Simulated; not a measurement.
# Rb2Ni3S4: what the fields show

```cif
data_structure
_symmetry_space_group_name_H-M 'P 1'
_symmetry_Int_Tables_number 1
_cell_length_a 5.8643
_cell_length_b 9.9348
_cell_length_c 13.8009
_cell_angle_alpha 90.000
_cell_angle_beta 90.000
_cell_angle_gamma 90.000
_cell_volume 804.04
loop_
_atom_site_label
_atom_site_type_symbol
_atom_site_fract_x
_atom_site_fract_y
_atom_site_fract_z
_atom_site_occupancy
Rb1 Rb 0.50000 0.00000 0.16174 1
Rb2 Rb 0.00000 0.50000 0.16174 1
Rb3 Rb 0.00000 0.00000 0.66174 1
Rb4 Rb 0.50000 0.50000 0.66174 1
Rb5 Rb 0.00000 0.00000 0.33826 1
Rb6 Rb 0.50000 0.50000 0.33826 1
Rb7 Rb 0.50000 0.00000 0.83826 1
Rb8 Rb 0.00000 0.50000 0.83826 1
Ni1 Ni 0.00000 0.00000 0.00000 1
Ni2 Ni 0.50000 0.50000 0.00000 1
Ni3 Ni 0.50000 0.00000 0.50000 1
Ni4 Ni 0.00000 0.50000 0.50000 1
Ni5 Ni 0.25000 0.25000 0.00000 1
Ni6 Ni 0.75000 0.75000 0.00000 1
Ni7 Ni 0.75000 0.25000 0.50000 1
Ni8 Ni 0.25000 0.75000 0.50000 1
Ni9 Ni 0.75000 0.25000 0.00000 1
Ni10 Ni 0.25000 0.75000 0.00000 1
Ni11 Ni 0.25000 0.25000 0.50000 1
Ni12 Ni 0.75000 0.75000 0.50000 1
S1 S 0.50000 0.16771 0.39622 1
S2 S 0.00000 0.66771 0.39622 1
S3 S 0.00000 0.16771 0.89622 1
S4 S 0.50000 0.66771 0.89622 1
S5 S 0.00000 0.16771 0.10378 1
S6 S 0.50000 0.66771 0.10378 1
S7 S 0.50000 0.16771 0.60378 1
S8 S 0.00000 0.66771 0.60378 1
S9 S 0.00000 0.33229 0.39622 1
S10 S 0.50000 0.83229 0.39622 1
S11 S 0.50000 0.33229 0.89622 1
S12 S 0.00000 0.83229 0.89622 1
S13 S 0.50000 0.33229 0.10378 1
S14 S 0.00000 0.83229 0.10378 1
S15 S 0.00000 0.33229 0.60378 1
S16 S 0.50000 0.83229 0.60378 1
```

Space group Fmmm; a cell that goes back to a database of computed crystals (as listed there, or changed since), not necessarily the ambient phase; computed without spin polarisation.

Level of theory: DFT r2SCAN, scalar-relativistic, plane waves, PAW.

In a PAW calculation such maps are meaningful between the atoms, not at the nuclei.

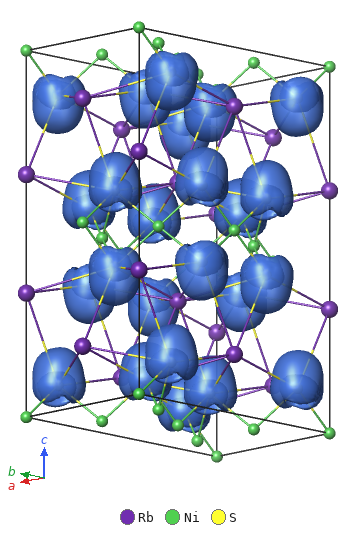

Figure 1. Isosurface of the electron localisation function at 0.8 (blue), seen at an oblique angle. Core shells and regions of very low density are left out. Sticks mark near contacts.

Q: Identify the bonds, lone pairs and shells in this picture.

A: The ELF exceeds this value in 16 regions wrapped around S (the valence shell of each), counted in one cell of 36 atoms. Any copies at cell faces, edges or corners count once.


Ni–S (2.20 Å): the ELF peaks at about 0.85 in the valence shell of S, 0.8 Å from its nucleus, and is about 0.55 at the midpoint. Rb–S (3.40 Å): the ELF is about 0.05 at the midpoint: an ionic contact with no shared pair.

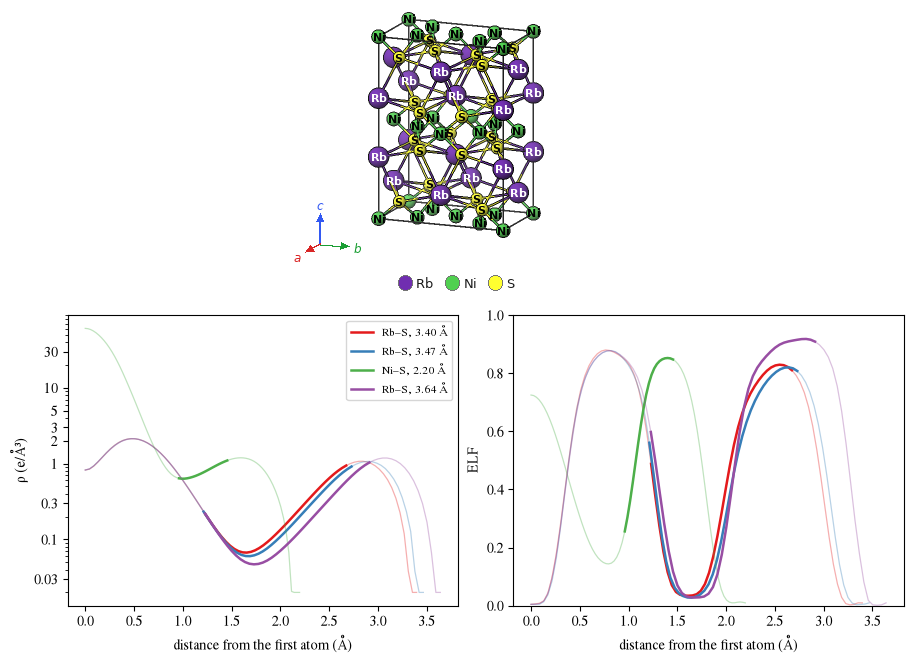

Figure 2. Valence pseudo-density and electron localisation function along straight lines between neighbouring atoms. Thin, pale parts lie inside the atomic spheres. The structure is drawn too.

Q: Compare the contacts.

A: Rb–S (3.40 Å): ρ at the midpoint is about 0.07 e/Å³; the ELF is about 0.05 at the midpoint: a closed-shell, largely ionic contact.
Rb–S (3.47 Å): ρ at the midpoint is about 0.06 e/Å³; the ELF is about 0.05 at the midpoint (a closed-shell, largely ionic contact).
Ni–S (2.20 Å): the density is about 0.67 e/Å³ at the midpoint; the ELF peaks at about 0.85 in the valence shell of S, 0.8 Å from its nucleus, and is about 0.55 at the midpoint.
Rb–S (3.64 Å): ρ is about 0.05 e/Å³ halfway; the ELF is about 0.05 at the midpoint (an ionic contact with no shared pair).

Q: What Bader charges does the calculation give?

A: Electrons move from Rb and Ni towards S. Bader charges: Rb +0.82, Ni +0.48 and S −0.77 e.

Q: Does the calculation make it a metal, or give it a gap?

A: It is gapped, with a Kohn–Sham gap of 1.1 eV at the computed k-points (the band edges may lie off the mesh, which would make the gap smaller).

The r2SCAN single point behind this (9 atoms in its input) needed 4 min of wall time on 2 threads of Intel Xeon at 2.7 GHz, with a peak memory of 2 GiB. Launch command: `dft run input.yaml --threads 2 --pin off --max-ram 5120MiB --backend cpu --events-out ev --progress --plain --runs-dir out`. The host was shared, so the time is rough. The program was a development build.
